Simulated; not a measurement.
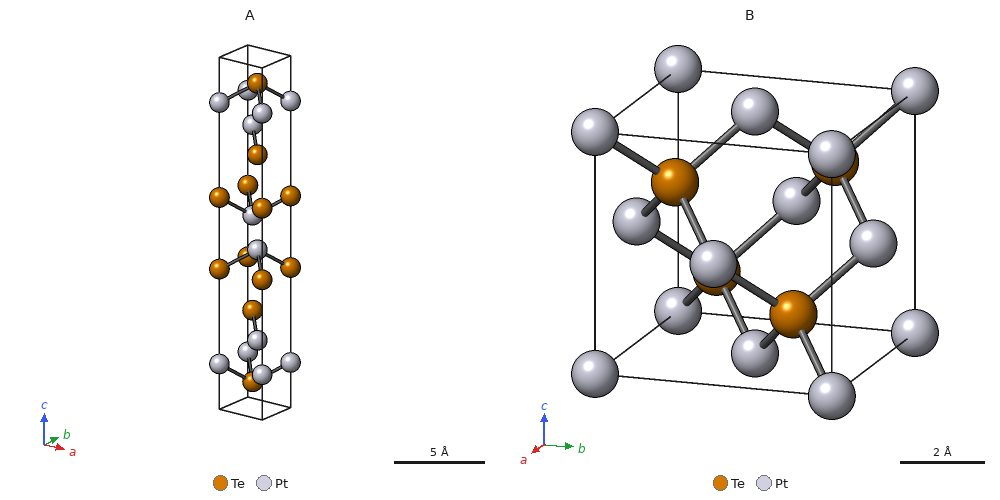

Two structures of TePt, each relaxed (cell and atoms) at zero pressure; conventional cells in solid outline, small ones repeated, each panel with its own scale. Alike in all runs: unnamed code; functional BLYP; dispersion D4; potentials built-in PAW; cutoff 420 eV; occupations fermi-dirac, width 0.05 eV; no spin polarisation; no spin-orbit coupling. The k meshes have like spacings.

### Name the structure in each panel.

A: 12 atoms a cell on a rhombohedral (trigonal R) lattice, R-3m; B: zinc blende type, F-43m.

### Which of these is lowest in energy, and how far above it do the others lie?

A, then B (+271 meV/atom), static energies at zero smearing.

### Collect the results in a table.

| panel | space group | E − E(lowest) (meV/atom) | volume (Å³/atom) |
| --- | --- | --- | --- |
| A | R-3m | 0 | 23.0 |
| B | F-43m | 271 | 27.1 |

The starts are database entries or structure types tried for this composition, and the most stable form need not be among them.

Caveat: the plane-wave basis is chosen anew once the cell has moved, so the energies of steps on either side of that aren't comparable; spin-orbit coupling is left out, which matters for Pt, if less for volumes and forces than for levels.

Of two timed runs behind this (BLYP+D4 cell relaxation; inputs of 2 to 4 atoms), the shorter took 16 s of wall time and the longer 25 s, on 2 threads of Intel Xeon Platinum 8488C (Sapphire Rapids) or Intel Xeon at 2.7 GHz. Launch command: `dft run input.yaml --threads 2 --pin off --max-ram 5632MiB --backend cpu --events-out ev --progress --plain --runs-dir out`. The hosts were shared, and the program was a development build.
